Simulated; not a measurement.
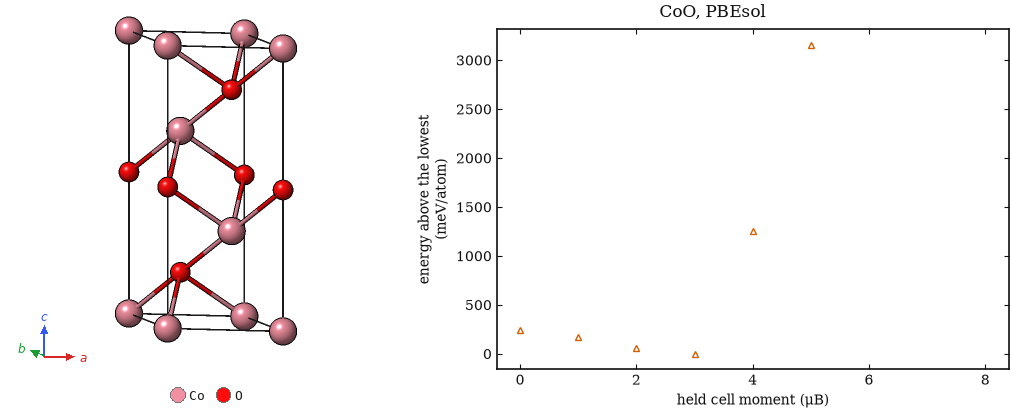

The picture above shows the energy above the lowest against held cell moment for CoO, space group R-3m (No. 166). The conventional cell is drawn beside the plot.

The given structure:
```yaml
crystal:
  lattice:
    - [1.50547, 0.86918, 2.43993]
    - [-1.50547, 0.86918, 2.43993]
    - [0.00000, -1.73837, 2.43993]
  atoms:
    - { symbol: Co, position: [0.00000, 0.00000, 0.00000] }
    - { symbol: O, position: [0.50000, 0.50000, 0.50000] }
```

Calculation: fixed-spin-moment curve at fixed atoms: the total collinear moment of the cell is held, energies count from the lowest point of the curve; plane-wave DFT of a periodic cell. Level: PBEsol, collinear spin.

- cell charge: 0 e
- exact exchange fraction: 0
- potentials: PAW default
- wave cutoff: 420 eV
- k mesh: 18x18x18
- occupation rule: Gaussian
- occupation width: 0.1 eV

The points at held cell moment 6 μB, 7 μB and 8 μB are left out of the plot. What values does the calculation give there?

```csv
held cell moment (μB),energy above the lowest (meV/atom)
6,5641
7,8452
8,11745
```

Caveats: one run started without moments.

Cost: 9 timed runs behind this (PBEsol single point; inputs of 2 atoms) needed 15 to 38 s of wall time each (median 33 s), on one thread of AMD EPYC 7R43 (Zen 3). Launch command: `dft run input.yaml --threads 1 --pin off --max-ram 2560MiB --backend cpu --events-out ev --progress --plain --runs-dir out`. The hosts were shared, so the times are rough. The program was a development build.
